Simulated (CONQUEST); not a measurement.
Run report: Al2O3, single-point calculation

- system: Al2O3 (P1, 10 atoms in the cell)
- method: Kohn-Sham DFT of a periodic cell, PBEsol, PseudoDojo NC PBEsol, no spin polarisation (CONQUEST 1.3)

The structure derives from a Materials Project entry. It belongs to a series of runs on one base structure; here: atoms moved at random by about 0.05 A.

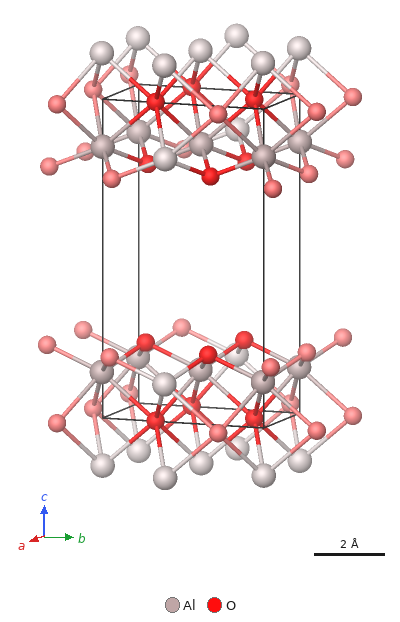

Figure 1. The structure as given in the input (ball-and-stick view of the cell of the calculation, seen slightly off an axis; neighbours outside the cell are drawn fainter). Near neighbours in the crystal (not all of them lie inside the picture): Al has 6 O at 1.77 to 2.20 Å; O has 3 Al at 1.77 to 1.83 Å; O has 6 Al at 2.12 to 2.20 Å.

Input file
```
IO.Title Al2O3
IO.Coordinates coords.dat
IO.FractionalAtomicCoords T
IO.Iprint 2
IO.Iprint_init 1
General.NumberOfSpecies 2
General.PseudopotentialType hamann
AtomMove.TypeOfRun static
AtomMove.FullStress T
Grid.GridCutoff 150
DM.SolutionMethod diagon
Diag.MPMesh T
Diag.GammaCentred T
Diag.MPMeshX 9
Diag.MPMeshY 6
Diag.MPMeshZ 3
Diag.kT 0.00183747
minE.SCTolerance 1e-6
SC.MaxIters 100
IO.AtomChargeOutput T
%block ChemicalSpeciesLabel
1 26.980 Al
2 16.000 O
%endblock
```

Hardware: 1 thread of Intel Xeon @ 2.50GHz (Skylake/Cascade Lake), 32 GiB of memory available, shared host.

Run as:
```bash
OMP_NUM_THREADS=1 Conquest
```

Log
```
Simulation cell dimensions:     5.4506 a0 x     9.4407 a0 x    17.6439 a0

      Atomic coordinates (a0)
         Atom         X         Y         Z  Species
            1    0.0026    9.3943    2.5415        1
            2    2.7279    4.6740    2.5415        1
            3    0.0432    0.0149   15.0189        1
            4    2.7685    4.7352   15.0189        1
            5    0.0566    6.2071    3.8663        2
            6    2.7819    1.4868    3.8663        2
            7    0.0245    3.1138    0.0336        2
            8    2.7498    7.8342    0.0336        2
            9    0.0376    6.3300   13.7426        2
           10    2.7629    1.6097   13.7426        2

         Monkhorst-Pack mesh:   9 x   6 x   3 gamma-centred
        This calculation includes non-local pseudopotentials,
         with a maximum core radius of      8.23709393

    Job title: Al2O3
    Job to be run: static calculation

    Ground state search:
      Support functions represented with PAO basis
      1:1 PAO to SF mapping
      Non-spin-polarised electrons
      Solving for the K matrix using diagonalisation
      Using Fermi-Dirac smearing

    Integration grid size:     32 x   60 x  100

    Integration grid spacing:  0.170 a0 x 0.157 a0 x 0.176 a0

    Number of species:  2
    --------------------------------------------------------
    |   #  mass (au)  Charge (e)  SF Rad (a0)  NSF  Label  |
    --------------------------------------------------------
    |   1     26.980       3.000        8.469   13  Al     |
    |   2     16.000       6.000        5.117   13  O      |
    --------------------------------------------------------
          SCF tolerance:                 0.00000100
          SCF iterations:               100

    LibXC version:  6. 2. 2
    Using the GGA functional Perdew, Burke & Ernzerhof SOL
    Using the GGA functional Perdew, Burke & Ernzerhof SOL

           radial cut-off to be used is taken to be max PAO cut-off radius for this species:    8.237094

           greatest ang. mom. for making density from PAOs:  2

           radial cut-off to be used is taken to be max PAO cut-off radius for this species:    4.856058

           greatest ang. mom. for making density from PAOs:  2
    Minimum blocs/proc is     3000. Maximum blocs/proc is     3000
    set_atom_dens: In set_atomic_density, electrons :      48.000000000000
 matrix_size & matrix_size_padH =          130         130

    Screened ion int: energy:     -81.219220046395 Ha

    new_SC_potl: Starting.  Tolerance:  0.10000E-05

    PulayMixSC: Starting Pulay mixing, A_up =  0.500 A_dn =  0.500
    PulayMixSC: Spin non-polarised calculation.
          Harris-Foulkes Energy            :      -108.912147614289509 Ha
          (TS=0 as O(N) or entropic contribution is negligible)
          DFT Total Energy                 :      -108.302127111589215 Ha
          Total number of electrons        :        47.999999999998714
    PulayMixSC: Pulay iteration     1 residual:              0.82740E-02
          Harris-Foulkes Energy            :      -108.700880457843610 Ha
          (TS=0 as O(N) or entropic contribution is negligible)
          DFT Total Energy                 :      -108.609928305134460 Ha
          Total number of electrons        :        48.000018740565139
    PulayMixSC: Pulay iteration     2 residual:              0.42069E-02
          Harris-Foulkes Energy            :      -108.671335939743884 Ha
          (TS=0 as O(N) or entropic contribution is negligible)
          DFT Total Energy                 :      -108.667133903852360 Ha
          Total number of electrons        :        48.000025432166858
    PulayMixSC: Pulay iteration     3 residual:              0.12814E-02
          Harris-Foulkes Energy            :      -108.671246876623215 Ha
          (TS=0 as O(N) or entropic contribution is negligible)
          DFT Total Energy                 :      -108.664756352013313 Ha
          Total number of electrons        :        48.000032774988902
    PulayMixSC: Pulay iteration     4 residual:              0.92916E-03
          Harris-Foulkes Energy            :      -108.669451243159600 Ha
          (TS=0 as O(N) or entropic contribution is negligible)
          DFT Total Energy                 :      -108.669243113868717 Ha
          Total number of electrons        :        48.000038058601788
    PulayMixSC: Pulay iteration     5 residual:              0.11493E-03
          Harris-Foulkes Energy            :      -108.669389865137390 Ha
          (TS=0 as O(N) or entropic contribution is negligible)
          DFT Total Energy                 :      -108.669385897266068 Ha
          Total number of electrons        :        48.000037959371092
    PulayMixSC: Pulay iteration     6 residual:              0.21621E-04
          Harris-Foulkes Energy            :      -108.669388578574853 Ha
          (TS=0 as O(N) or entropic contribution is negligible)
          DFT Total Energy                 :      -108.669388205785481 Ha
          Total number of electrons        :        48.000037974374685
    PulayMixSC: Pulay iteration     7 residual:              0.70217E-05
          Harris-Foulkes Energy            :      -108.669388421749900 Ha
          (TS=0 as O(N) or entropic contribution is negligible)
          DFT Total Energy                 :      -108.669388387194317 Ha
          Total number of electrons        :        48.000037972106291
    PulayMixSC: Pulay iteration     8 residual:              0.27566E-05
          Harris-Foulkes Energy            :      -108.669388405268080 Ha
          (TS=0 as O(N) or entropic contribution is negligible)
          DFT Total Energy                 :      -108.669388403566757 Ha
          Total number of electrons        :        48.000037985525985
    PulayMixSC: Pulay iteration     9 residual:              0.69819E-06
    PulayMixSC: Reached SCF tolerance of  0.69819E-06 after      9 iterations
      | Number of electrons      =        48.000038
      |* band energy as 2Tr[K.H] =       -27.140209246766918 Ha
      |  screened ion-ion energy =       -81.219220046395492 Ha
      |  Ha correction           =        -3.620625881460010 Ha
      |  XC correction           =         3.310652879339594 Ha
      |* Harris-Foulkes energy   =      -108.669388405268080 Ha
      |* DFT total energy        =      -108.669388403566757 Ha
      |  estimated accuracy      =        -0.000000001701324 Ha

    force: Forces on atoms (Ha/a0)
    force:  Atom   X              Y              Z
    force:     1   0.0094656719  -0.0072813957   0.0139799309
    force:     2   0.0094656719  -0.0072813957   0.0139799309
    force:     3  -0.0007521533   0.0044762067   0.0026798507
    force:     4  -0.0007521533   0.0044762067   0.0026798507
    force:     5  -0.0098702052   0.0077433930  -0.0002773158
    force:     6  -0.0098702052   0.0077433930  -0.0002773158
    force:     7   0.0014608343   0.0001984640  -0.0127391131
    force:     8   0.0014608343   0.0001984640  -0.0127391131
    force:     9   0.0012519069  -0.0053060394  -0.0037712946
    force:    10   0.0012519069  -0.0053060394  -0.0037712946

    force: Maximum force :        0.01397993(Ha/a0) on atom         1 in z direction
    force: Force Residual:        0.01209711 Ha/a0
    force: Total stress:          0.37694888     0.51586422     1.10793479 GPa
                             0.51586422     1.31363581    -1.29732457
                             1.10793479    -1.29732457    -2.48949599
    force: Average pressure:      0.26630377 GPa

    force: Finished force
    get_E_and_F: Change in energy during last step of electronic optimisation:  0.16482E-07

    BIBLIOGRAPHY: Please consider citing the following references in the conquest.bib file

    CONQUEST:         Bowler2002pt, Miyazaki2004, Nakata2020
    Basis:            Bowler2019
    DM:               Bowler:2006xr
    Pseudopotentials: Hamann2013, Bowler2019
    XC references from LibXC:
```

File coords.dat
```
    5.4505842061     0.0000000000     0.0000000000
    0.0000000000     9.4406887770     0.0000000000
    0.0000000000     0.0000000000    17.6439088223
10
  0.0004795000   0.9950875000   0.1440440000 1 T T T
  0.5004795000   0.4950875000   0.1440440000 1 T T T
  0.0079265000   0.0015785000   0.8512230000 1 T T T
  0.5079265000   0.5015785000   0.8512230000 1 T T T
  0.0103865000   0.6574875000   0.2191270000 2 T T T
  0.5103865000   0.1574875000   0.2191270000 2 T T T
  0.0045000000   0.3298300000   0.0019070000 2 T T T
  0.5045000000   0.8298300000   0.0019070000 2 T T T
  0.0068935000   0.6705055000   0.7788860000 2 T T T
  0.5068935000   0.1705055000   0.7788860000 2 T T T
```

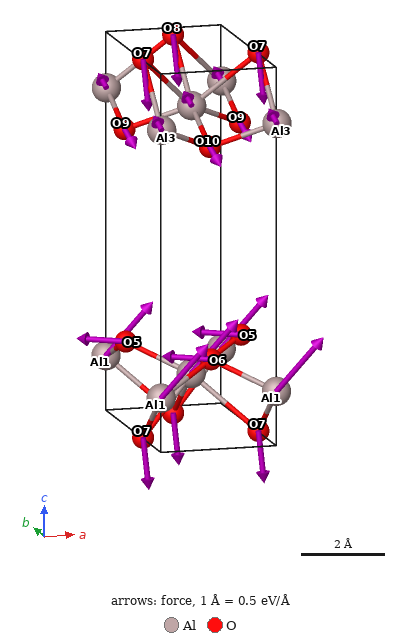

Figure 2. Forces on the atoms as pink arrows (ball-and-stick view of the cell of the calculation, seen slightly off an axis; atoms are numbered from 1 in the order of the input). The largest act on Al1, Al2 (0.95 eV/Å); O7, O8 (0.66 eV/Å); O5, O6 (0.65 eV/Å); O9, O10 (0.34 eV/Å). The geometry is not a stationary point of this energy.

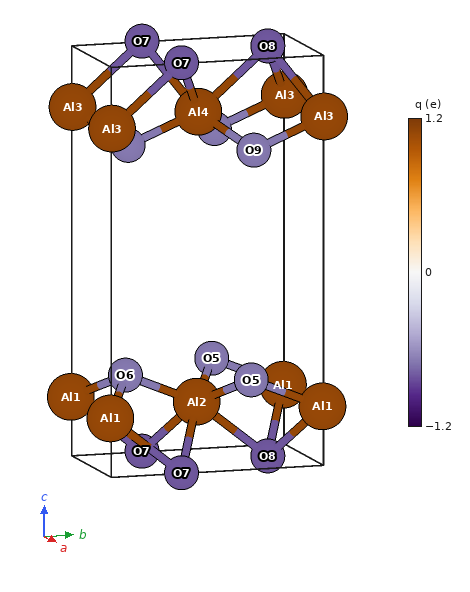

Figure 3. Mulliken charges, as the colour of each atom (ball-and-stick view of the cell of the calculation, seen slightly off an axis; atoms are numbered from 1 in the order of the input). By element: Al +1.08 to +1.10 and O −0.80 to −0.69 e.

Key numbers

```csv
quantity,value
outcome,converged
space group (tolerance 0.01 Å),P1 (1)
electrons treated,48
free energy,−2957.0447 eV
Fermi energy,−6.103 eV
gap on the k-point mesh,4.54 eV
pressure,0.27 GPa
largest force (length of the vector),0.945 eV/Å
wall time,4.6 min
peak memory,1.5 GiB
```
